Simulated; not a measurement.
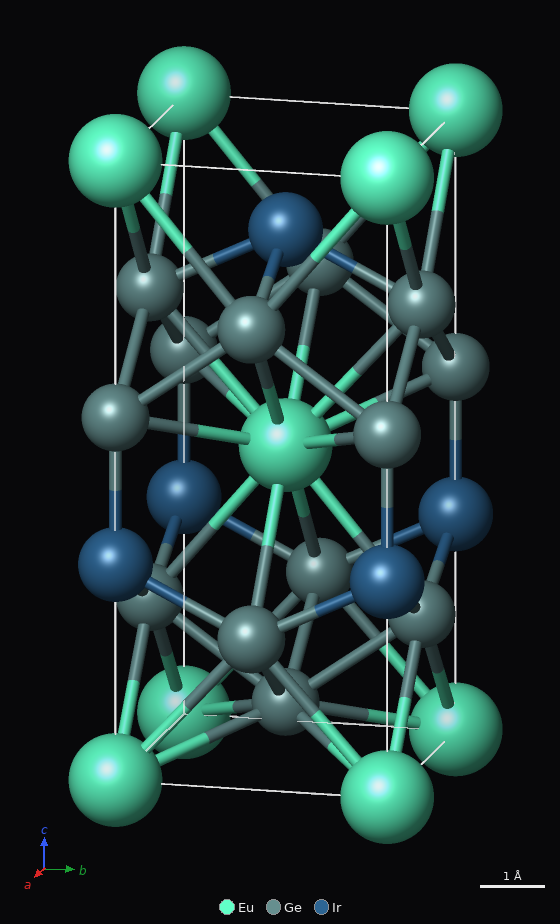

Structure drawing (ball-and-stick), viewed slightly off an axis. The conventional unit cell is outlined; an atom on or near a face, edge or corner is repeated at each equivalent position.

Lattice: a = 4.391 Å, b = 4.391 Å, c = 10.019 Å, α = 90.00°, β = 90.00°, γ = 90.00°.

> Find the formula by counting the atoms in the cell.

EuGe3Ir. The cell holds 2 Eu, 6 Ge, 2 Ir, counting shared atoms by their share.

> What are the crystal system and the lattice centring?

Body-centred tetragonal.

> What is the Hermann-Mauguin symbol of the space group?

I4mm (No. 107), with Eu on 2a, Ge on 4b, Ge on 2a and Ir on 2a.

The structure was taken from a structure listed in the Materials Project. It was relaxed at fixed volume with DFT PBE, scalar-relativistic, plane waves, PAW.

At this level of theory the run's own cell isn't at rest (compressed, at 4 GPa), so its distances can differ from those at equilibrium, the more so the softer the solid.

Time and hardware: a run of the PBE fixed-volume relaxation behind this (5 atoms in its input) took 3 min of wall time on 4 threads of Arm Neoverse V2, with a peak memory of 0.99 GiB. The host was shared with other jobs. The program was a development build.
